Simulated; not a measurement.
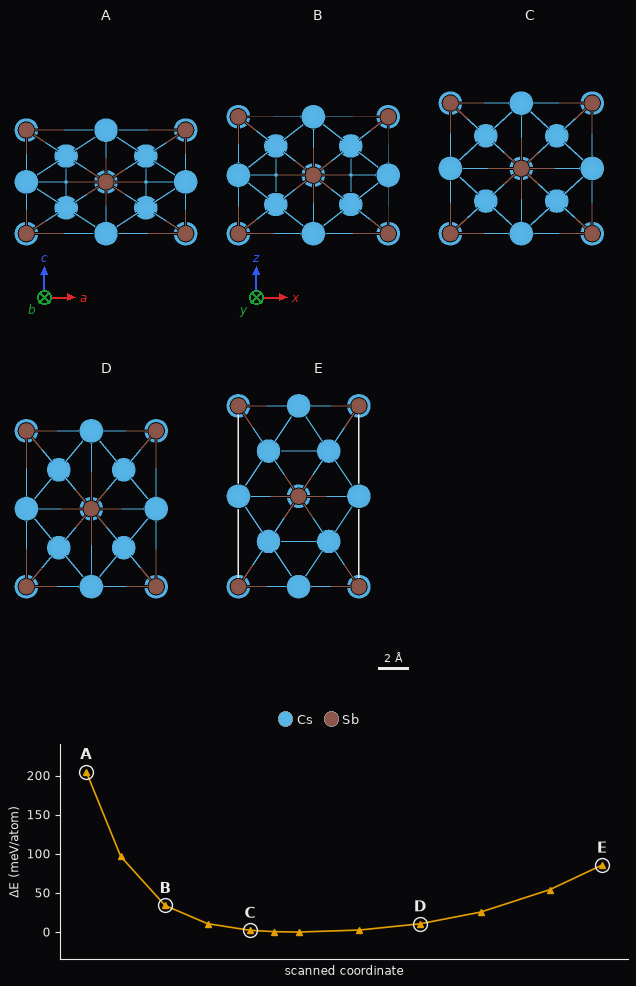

Frames of a one-coordinate scan of crystalline Cs3Sb (Fm-3m). x, y and z are the Cartesian axes of the input. A ball-and-stick model of the conventional cell (4 times the calculation's cell), seen along the b axis. Lengths and directions refer to the drawn axes.

The calculation used an electronic-structure code, DFT PBEsol, scalar-relativistic, plane waves, PAW. Set-up: plane-wave cutoff 420 eV; k-point mesh 6 × 6 × 6; occupations gaussian; smearing width 0.05 eV; no spin polarisation. Energies (free energies at the smearing named) are counted from the cell as listed in its source, which wasn't relaxed.

> Which coordinate changes from frame to frame?

The ratio of the cell's length along z to its lengths across, counted as 1 for the reference, is changed at fixed volume (a tetragonal or Bain path), with the atoms kept at their fractional coordinates. In the frames the relative ratio is 0.65 (A), 0.78 (B), 0.92 (C), 1.20 (D), 1.50 (E). Of the computed points the lowest is at the relative ratio 1.00, 0.0 meV/atom. The end points stand at 205.2 meV/atom (0.65) and 85.6 meV/atom (1.50). The unrelaxed reference is under a pressure of −0.7 GPa. The distortion takes the space group from Fm-3m to I4/mmm. At the relative ratio 1.50 the cell of the drawing goes a 9.246 → 8.077 Å, b 9.246 → 8.077 Å, c 9.246 → 12.115 Å. The band gap on the mesh, 0.61 eV in the reference, closes at 0.65, 0.707, 1.30, 1.414, 1.50.

Timing: 12 of the runs behind this (PBEsol single point; inputs of 4 atoms) took 5.8 to 11 s of wall time each (median 9.9 s), on one thread (processor not recorded). The program was a development build.
